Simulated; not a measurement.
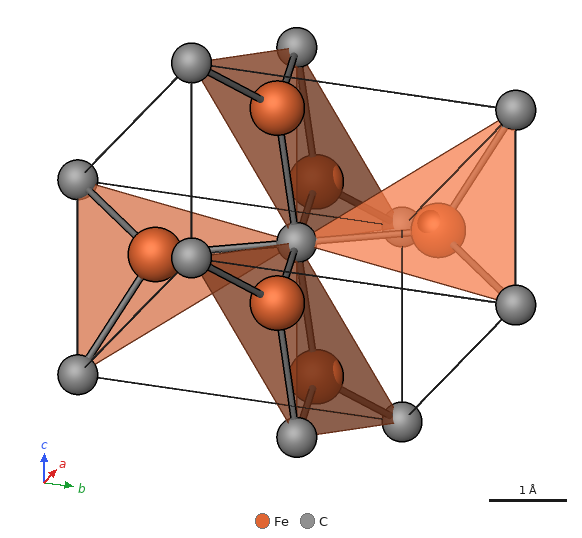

The figure gives a polyhedral picture of the atoms, viewed from a general direction. Lines trace the edges of the conventional unit cell. Some atoms of the next cells are drawn as well.

What can be read from this drawing?

The structure is one of Fe2C. The space group is Pnnm (No. 58); the lattice is primitive orthorhombic. Counting shared atoms by their share gives 4 Fe, 2 C, or 6 atoms. Fe is surrounded by three C at about 1.9 Å. C bonds to six Fe in an octahedral arrangement at about 1.9 Å. Not all metal-metal contacts are counted. The bonds build a three-dimensional framework.

The structure was taken from an entry, possibly a prediction, of the Crystallography Open Database. It was relaxed at fixed volume with the program, DFT PBEsol, scalar-relativistic, plane waves, PAW.

At this level of theory the run's own cell isn't at rest (compressed, at 8 GPa), so its distances can differ from those at equilibrium, the more so the softer the solid.

A run of the PBEsol fixed-volume relaxation behind this (6 atoms in its input) took 6.1 min of wall time on 2 threads of Intel Xeon at 2.5 GHz (Skylake/Cascade Lake), with a peak memory of 0.89 GiB. The host was shared, so the time is rough. The program was a development build.
